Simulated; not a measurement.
```cif
data_structure
_symmetry_space_group_name_H-M 'P 1'
_symmetry_Int_Tables_number 1
_cell_length_a 3.1216
_cell_length_b 3.1216
_cell_length_c 4.9616
_cell_angle_alpha 90.000
_cell_angle_beta 90.000
_cell_angle_gamma 120.000
_cell_volume 41.87
loop_
_atom_site_label
_atom_site_type_symbol
_atom_site_fract_x
_atom_site_fract_y
_atom_site_fract_z
_atom_site_occupancy
Ta1 Ta 0.33333 0.66667 0.25289 1
Ta2 Ta 0.66667 0.33333 0.74711 1
C1 C 0.00000 0.00000 0.00000 1
```

Space group P-3m1.

Level of theory: DFT PBE, scalar-relativistic, plane waves, PAW.

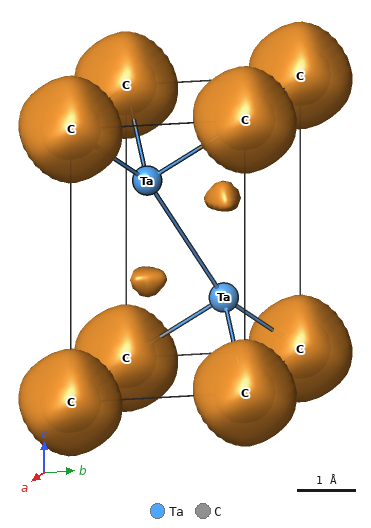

Ta$_{2}$C. Isosurface of the electron localisation function at 0.7 (orange), seen slightly off an axis. Core shells and regions of very low density are left out. Sticks mark near contacts.

Core electrons are frozen (PAW), and the valence fields are smoothed inside the atomic spheres.

**Where are the electrons localised?**

The ELF exceeds this value in one region wrapped around C (its valence shell) and two pockets between the atoms, centred on no nucleus (multi-centre or interstitial), counted in one cell of 3 atoms. Any copies at cell faces, edges or corners count once. Profiles from the grid: Ta–C (2.20 Å): the ELF peaks at about 0.75 in the valence shell of C, 0.7 Å from its nucleus, and is about 0.25 at the midpoint. Ta–Ta (3.04 Å): the ELF is about 0.40 at the midpoint.

**Does the calculation give a band gap?**

It has no gap at the Fermi level in this calculation.

A run of the PBE cell relaxation behind this (3 atoms in its input) needed 27 s of wall time on 2 threads of Arm Neoverse V1, with a peak memory of 0.43 GiB. The command was `dft run input.yaml --threads 2 --pin off --max-ram 5632MiB --backend cpu --events-out ev --progress --plain --runs-dir out`. The host was shared with other jobs. The program was a development build.
